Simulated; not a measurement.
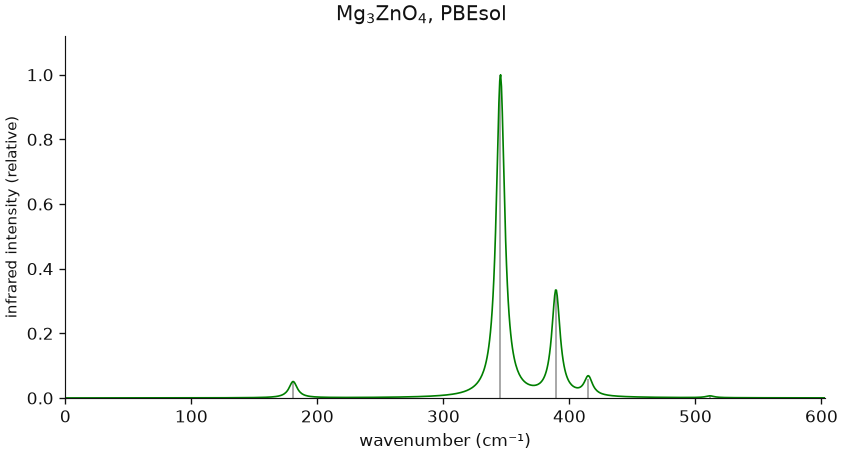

Method: perturbation theory at the zone centre of a relaxed insulator, optical modes (intensities summed over a level), dielectric tensors and Born charges, a negative frequency is imaginary, spin-unpolarised plane waves. Level: PBEsol.

```tsv
setting	value
periodic directions	3
potentials	PAW
wave cutoff	420 eV
k mesh	4×4×4
```

Starting cell:
```
CELL_PARAMETERS angstrom
4.22875 0.00000 0.00000
0.00000 4.22875 0.00000
0.00000 0.00000 4.22875
ATOMIC_POSITIONS crystal
Mg 0.00000 0.50000 0.50000
Mg 0.50000 0.00000 0.50000
Mg 0.50000 0.50000 0.00000
Zn 0.00000 0.00000 0.00000
O 0.50000 0.00000 0.00000
O 0.50000 0.50000 0.50000
O 0.00000 0.00000 0.50000
O 0.00000 0.50000 0.00000
```

Figure. Infrared spectrum of the zone-centre phonons for Mg₃ZnO₄, space group Pm-3m (No. 221). Lines are broadened by Lorentzians of 8 cm⁻¹ full width; the spectrum is scaled to its strongest line. These are zero-field (TO) frequencies; inactive modes don't show.

The strongest infrared line is at 345.3 cm⁻¹, followed by 389.3 (33 % of it).

Limits of the calculation: response not fully shown to be converged on the k mesh.

Input file:
```
crystal:
  lattice:
    - [4.2287519787, 0.0, 0.0]
    - [0.0, 4.2287519787, 0.0]
    - [0.0, 0.0, 4.2287519787]
  atoms:
    - { symbol: Mg, position: [0.0, 0.5, 0.5] }
    - { symbol: Mg, position: [0.5, 0.0, 0.5] }
    - { symbol: Mg, position: [0.5, 0.5, 0.0] }
    - { symbol: Zn, position: [0.0, 0.0, 0.0] }
    - { symbol: O, position: [0.5, 0.0, 0.0] }
    - { symbol: O, position: [0.5, 0.5, 0.5] }
    - { symbol: O, position: [0.0, 0.0, 0.5] }
    - { symbol: O, position: [0.0, 0.5, 0.0] }
kpoints:
  mp_grid: { grid: [4, 4, 4] }
hamiltonian:
  xc: pbesol
scf:
  occupations: { method: fixed }
phonons:
  method: dfpt
  dielectric: true
  qpoints: [[0, 0, 0]]
  rigid_motions: translations
```

Launched with:
```bash
dft run input.yaml --threads 4 --pin off --max-ram 6451MiB --backend cpu --events-out ev --progress --plain --runs-dir out
```

Run time: the PBEsol phonon run behind this took 1.7 min on 4 threads of Intel Xeon at 2.5 GHz (Skylake/Cascade Lake), with a peak memory of 0.75 GiB. The host was shared, so the time is rough. The program was a development build.
